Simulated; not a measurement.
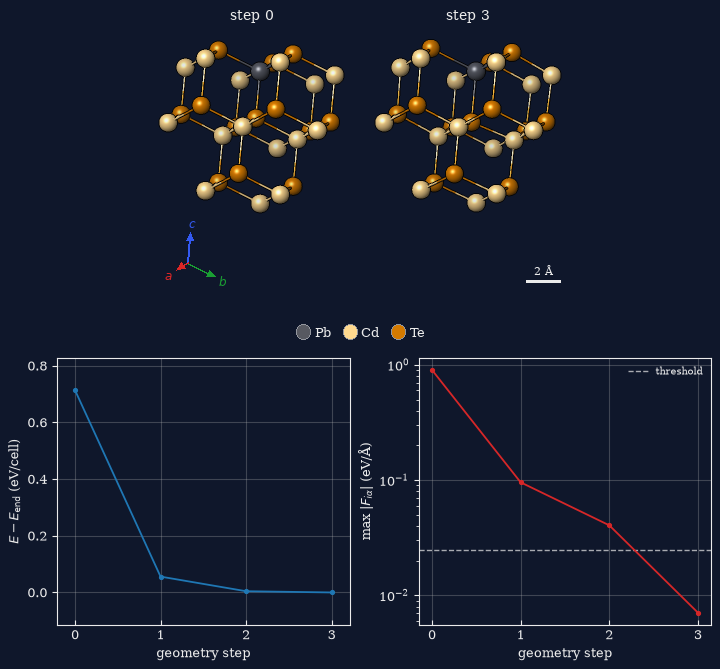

First and last geometry of a relaxation of a defect cell of composition Cd$_{15}$Te$_{16}$Pb, with the history of the run. A ball-and-stick model of the atoms within 5.8 Å of the atom that moves most (axes of the cell of the calculation (origin shifted)), seen slightly off an axis.

Case: Pb on a Cd site (a), charge +0, atoms relaxed at the host's cell.

Level of theory: DFT PBE, scalar-relativistic, plane waves, PAW.

Input file:
```yaml
crystal:
  lattice:
    - [-6.6192623106, 6.6192623106, 6.6192623106]
    - [6.6192623106, -6.6192623106, 6.6192623106]
    - [6.6192623106, 6.6192623106, -6.6192623106]
  atoms:
    - { symbol: Pb, position: [0.0, 0.25, 0.75] }
    - { symbol: Cd, position: [0.0, 0.5, 0.5] }
    - { symbol: Cd, position: [0.0, 0.75, 0.25] }
    - { symbol: Cd, position: [0.25, 0.0, 0.75] }
    - { symbol: Cd, position: [0.0, 0.0, 0.0] }
    - { symbol: Cd, position: [0.25, 0.25, 0.5] }
    - { symbol: Cd, position: [0.25, 0.5, 0.25] }
    - { symbol: Cd, position: [0.5, 0.75, 0.75] }
    - { symbol: Cd, position: [0.25, 0.75, 0.0] }
    - { symbol: Cd, position: [0.5, 0.0, 0.5] }
    - { symbol: Cd, position: [0.5, 0.25, 0.25] }
    - { symbol: Cd, position: [0.75, 0.5, 0.75] }
    - { symbol: Cd, position: [0.5, 0.5, 0.0] }
    - { symbol: Cd, position: [0.75, 0.75, 0.5] }
    - { symbol: Cd, position: [0.75, 0.0, 0.25] }
    - { symbol: Cd, position: [0.75, 0.25, 0.0] }
    - { symbol: Te, position: [0.25, 0.5, 0.0] }
    - { symbol: Te, position: [0.25, 0.75, 0.75] }
    - { symbol: Te, position: [0.25, 0.0, 0.5] }
    - { symbol: Te, position: [0.5, 0.25, 0.0] }
    - { symbol: Te, position: [0.25, 0.25, 0.25] }
    - { symbol: Te, position: [0.5, 0.5, 0.75] }
    - { symbol: Te, position: [0.5, 0.75, 0.5] }
    - { symbol: Te, position: [0.75, 0.0, 0.0] }
    - { symbol: Te, position: [0.5, 0.0, 0.25] }
    - { symbol: Te, position: [0.75, 0.25, 0.75] }
    - { symbol: Te, position: [0.75, 0.5, 0.5] }
    - { symbol: Te, position: [0.0, 0.75, 0.0] }
    - { symbol: Te, position: [0.75, 0.75, 0.25] }
    - { symbol: Te, position: [0.0, 0.0, 0.75] }
    - { symbol: Te, position: [0.0, 0.25, 0.5] }
    - { symbol: Te, position: [0.0, 0.5, 0.25] }
  host:
    lattice:
      - [0.0, 3.3096311553, 3.3096311553]
      - [3.3096311553, 0.0, 3.3096311553]
      - [3.3096311553, 3.3096311553, 0.0]
    atoms:
      - { symbol: Cd, position: [0.0, 0.0, 0.0] }
      - { symbol: Te, position: [0.25, 0.25, 0.25] }
basis:
  ecutwfc: 420
  xc_grid: 2
kpoints:
  mp_grid: { grid: [2, 2, 2], shift: [0.5, 0.5, 0.5] }
hamiltonian:
  xc: pbe
scf:
  occupations: { method: gaussian, width: 0.01 }
output:
  forces: true
  stress: false
  eigenvalues: true
  charged_corrections:
    defect_position: [0.0, 0.25, 0.75]
    epsilon: [[12.6022, 0.0, 0.0], [0.0, 12.6022, 0.0], [0.0, 0.0, 12.6022]]
  write_density: true
  write_potential: true
  elf: true
  volumetric_format: npy
relax:
  adjacent_minimum: "off"
  f_tol: 0.025
  max_steps: 45
```

Run as
```bash
dft run input.yaml --threads 4 --pin off --max-ram 10240MiB --backend cpu --events-out ev --progress --plain --runs-dir out
```

### What do the curves and the structures tell?

It converged. The largest moves, 0.24 Å, are those of Te17, Te26, Te30 and Te31. Te31 goes along −c. By element the largest moves are Te 0.24 Å, Cd 0.06 Å. Pb stays in place. The cell stays as it was. Among the contacts that change: Pb1–Te17 2.866 → 3.110 Å, Cd10–Te19 2.866 → 2.849 Å, Cd10–Te25 2.866 → 2.859 Å. Among the angles between lasting bonds that change: Te24–Cd15–Te31 109.5° → 104.8°, Pb1–Te31–Cd2 109.5° → 105.5°, Cd2–Te31–Cd6 109.5° → 113.1°. Over 3 geometry steps the energy falls by 0.714 eV per cell of the calculation. The largest force component goes from 0.9 to 0.0071 eV/Å.

Timing: the PBE relaxation behind this (32 atoms in its input) needed 4.1 min on 4 threads of Intel Xeon at 2.5 GHz (Skylake/Cascade Lake), with a peak memory of 3.8 GiB. The machine was shared, and the program was a development build.
